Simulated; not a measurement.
This input was run:

```yaml
crystal:
  lattice:
    - [3.095, 0.0, 0.0]
    - [-1.5475, 2.6803486247, 0.0]
    - [0.0, 0.0, 15.17]
  atoms:
    - { symbol: Si, position: [0.6666666667, 0.3333333333, 0.4583] }
    - { symbol: Si, position: [0.3333333333, 0.6666666667, 0.9583] }
    - { symbol: Si, position: [0.6666666667, 0.3333333333, 0.7917] }
    - { symbol: Si, position: [0.3333333333, 0.6666666667, 0.2917] }
    - { symbol: Si, position: [0.0, 0.0, 0.625] }
    - { symbol: Si, position: [0.0, 0.0, 0.125] }
    - { symbol: C, position: [0.6666666667, 0.3333333333, 0.3333] }
    - { symbol: C, position: [0.3333333333, 0.6666666667, 0.8333] }
    - { symbol: C, position: [0.6666666667, 0.3333333333, 0.6667] }
    - { symbol: C, position: [0.3333333333, 0.6666666667, 0.1667] }
    - { symbol: C, position: [0.0, 0.0, 0.5] }
    - { symbol: C, position: [0.0, 0.0, 0.0] }
hamiltonian:
  xc: pbe
  pseudopotentials: { kind: paw, core: large }
kpoints:
  mp_grid: { grid: [10, 10, 2] }
  band_path:
    path:
      - [[0.0, 0.0, 0.0], [0.5, 0.0, 0.0], [0.3333333333, 0.3333333333, 0.0], [0.0, 0.0, 0.0], [0.0, 0.0, 0.5], [0.5, 0.0, 0.5], [0.3333333333, 0.3333333333, 0.5], [0.0, 0.0, 0.5]]
      - [[0.5, 0.0, 0.5], [0.5, 0.0, 0.0]]
      - [[0.3333333333, 0.3333333333, 0.0], [0.3333333333, 0.3333333333, 0.5]]
    npoints: 10
scf:
  occupations: { method: fermi_dirac, width: 0.05 }
  n_extra_bands: 30
output:
  forces: true
  stress: true
  eigenvalues: true
  fatbands: false
```

System: SiC, space group P6_3mc (No. 186), 12 atoms in the cell.

Level of theory: PBE, built-in PAW, no spin polarisation, no spin-orbit coupling, 10×10×2 k mesh, 420 eV cutoff.

What does the calculation give for the electronic structure? The path is Γ–M–K–Γ–A–L–H–A|L–M|K–H.

The bands leave a gap. The gap along this path is 2.02 eV and indirect, from the valence-band top at Γ to the conduction-band bottom between L and M; the smallest direct gap is 3.12 eV, at M. At M the lowest conduction band lies only 0.01 eV higher. At A the top valence band lies only 0.10 eV lower. Two bands meet at the valence-band top at Γ: it is doubly degenerate (spin aside). The next level lies only 0.04 eV lower. The top valence band spans 2.2 eV and the lowest conduction band 3.6 eV. The direct gaps are 3.12 eV at M, 5.53 eV at K and 5.90 eV at H.

LDA, GGA and most meta-GGA functionals understate gaps.

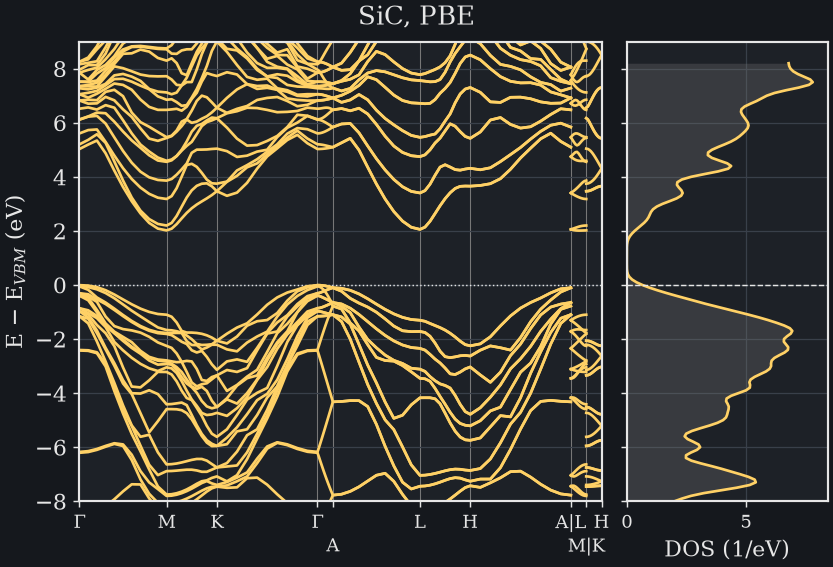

Band structure and density of states. Energies are counted from the top of the valence band. The DOS curve is built from the levels of the k mesh with Gaussians 0.55 eV wide, which also blur the band edges; ripples of that width can come from the mesh.

Time and hardware: the PBE band structure behind this (12 atoms in its input) took 51 s on 2 threads of Intel Xeon at 2.5 GHz (Skylake/Cascade Lake), with a peak memory of 0.59 GiB. Command: `dft run input.yaml --threads 2 --pin off --max-ram 5120MiB --backend cpu --events-out ev --progress --plain --runs-dir out`. The host was shared with other jobs. The program was a development build.
